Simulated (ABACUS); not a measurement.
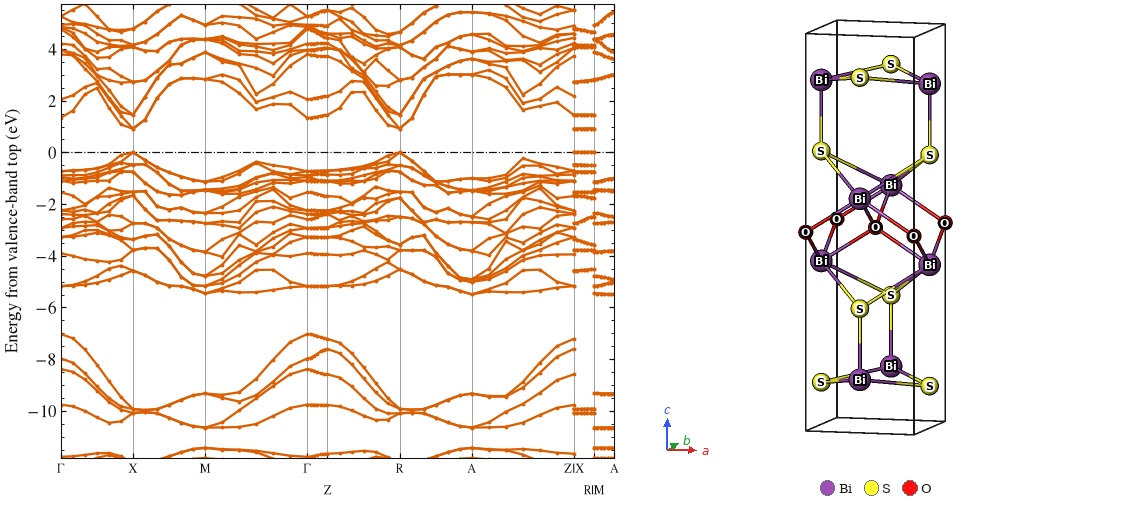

Band structure, beside the structure. Energies are counted from the top of the valence band. The path has few k points, so lines between them are rough.

System: Bi2S2O, space group P4/nmm, 10 atoms in the cell.

```cif
data_structure
_symmetry_space_group_name_H-M 'P4/nmm:1'
_symmetry_Int_Tables_number 129
_cell_length_a 3.9541
_cell_length_b 3.9541
_cell_length_c 14.0506
_cell_angle_alpha 90.000
_cell_angle_beta 90.000
_cell_angle_gamma 90.000
_cell_volume 219.68
loop_
_atom_site_label
_atom_site_type_symbol
_atom_site_symmetry_multiplicity
_atom_site_Wyckoff_symbol
_atom_site_fract_x
_atom_site_fract_y
_atom_site_fract_z
_atom_site_occupancy
Bi1 Bi 2 c 0.00000 0.50000 0.41091 1
Bi2 Bi 2 c 0.50000 0.00000 0.13350 1
S1 S 2 c 0.50000 0.00000 0.31251 1
S2 S 2 c 0.00000 0.50000 0.10569 1
O1 O 2 b 0.50000 0.50000 0.50000 1
```

Method: LDA, PseudoDojo NC SR 0.4.1 LDA standard, no spin polarisation, no spin-orbit coupling, 1143 eV cutoff, Fermi-Dirac smearing of 0.05 eV (ABACUS 3.10.1).

**What does the band structure say about the gap?**

The bands leave a gap. The gap along this path is 0.92 eV and direct: both edges lie at X. At R the lowest conduction band lies only 0.01 eV higher.

**What are the direct gaps at Γ, R and A?**

The direct gaps are 2.07 eV at Γ, 0.92 eV at R and 4.02 eV at A.

The density is read from an earlier self-consistent run, whose mesh may be coarse. Spin-orbit coupling is left out, which matters for Bi. The cell comes from a database of computed structures, and whether it is the stable form of this composition wasn't checked.

The ABACUS run behind this (10 atoms in its input, one SCF iteration) needed 2.8 min of wall time on 4 MPI ranks of Intel Xeon Platinum 8375C (Ice Lake). Command: `OMP_NUM_THREADS=1 mpirun -np 4 abacus > log`. The host was shared, so the time is rough.
